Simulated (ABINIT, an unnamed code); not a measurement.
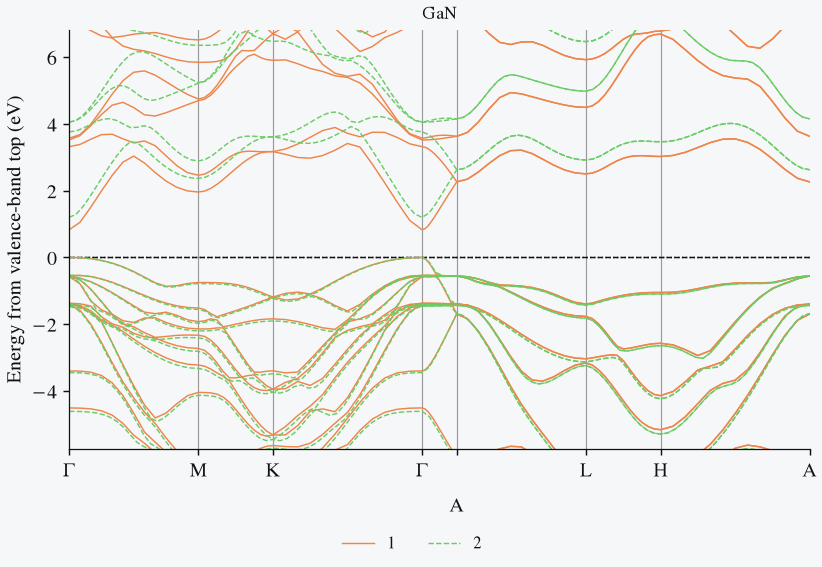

Band structures of GaN, space group P6_3mc, 8 atoms in the cell (a = 3.212 Å, c = 10.357 Å (hexagonal axes)), by two methods on the same cell. Each is counted from its own valence-band top.

Which curve is which? The methods: PBE (unnamed-code LAPW), r2SCAN (ABINIT).

1 is PBE (unnamed-code LAPW); 2 is r2SCAN (ABINIT). PBE (unnamed-code LAPW) gives a gap of 0.83 eV along the path and r2SCAN (ABINIT) gives a gap of 1.20 eV along the path.

Settings. PBE (unnamed-code LAPW): all-electron LAPW, no spin polarisation, no spin-orbit coupling, 10×10×3 k mesh, Fermi-Dirac smearing of 0.05 eV (unnamed code). r2SCAN (ABINIT): JTH PAW PBE v2.0, no spin polarisation, no spin-orbit coupling, 8×8×3 k mesh, 844 eV cutoff, Fermi-Dirac smearing of 0.05 eV (ABINIT 10.8.3 (patched build)).

Bands are joined in order of energy. The two runs differ in program as well. LDA, GGA and most meta-GGA functionals understate gaps. The usual form of GaN is wurtzite. r2SCAN (ABINIT): the PAW data sets were made with another functional.
